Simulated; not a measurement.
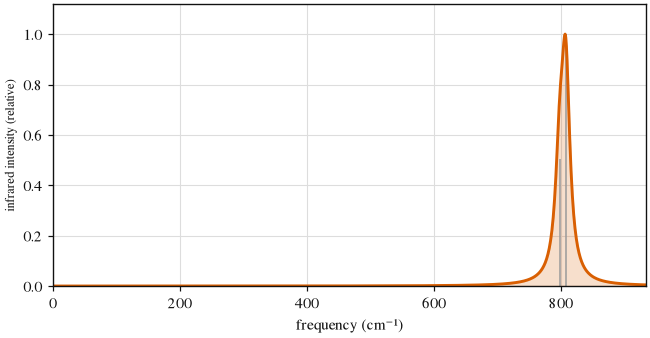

Plotted: infrared spectrum of the zone-centre phonons. Lines are broadened by Lorentzians of 16 cm⁻¹ full width; the spectrum is scaled to its strongest line. These are zero-field (TO) frequencies; inactive modes don't show.

How it was computed, with an electronic-structure code: perturbation theory at the zone centre of a relaxed insulator, optical modes (intensities summed over a level), dielectric tensors and Born charges, a negative frequency is imaginary, spin-unpolarised plane waves. Level: PBEsol.

> For which of these solids was it computed?
A. NaH, P6_3/mmc (No. 194), 16.3 Å³/atom
B. BN, P6_3mc (No. 186), 5.9 Å³/atom
C. BP, P6_3mc (No. 186), 11.5 Å³/atom

C, BP: strongest line at 807.8, highest clear line at 807.8 cm⁻¹. The others give: BN, strongest line at 1059.6, highest clear line at 1059.6 cm⁻¹; NaH, strongest line at 644.9, highest clear line at 644.9 cm⁻¹.

For BP, limits of the calculation: response not fully shown to be converged on the k mesh.

For NaH, limits of the calculation: response not fully shown to be converged on the k mesh.

Run times: 3 timed runs behind this (PBEsol phonon) took 14 to 43 s of wall time each, on 2 threads (processor not recorded). The program was a development build.
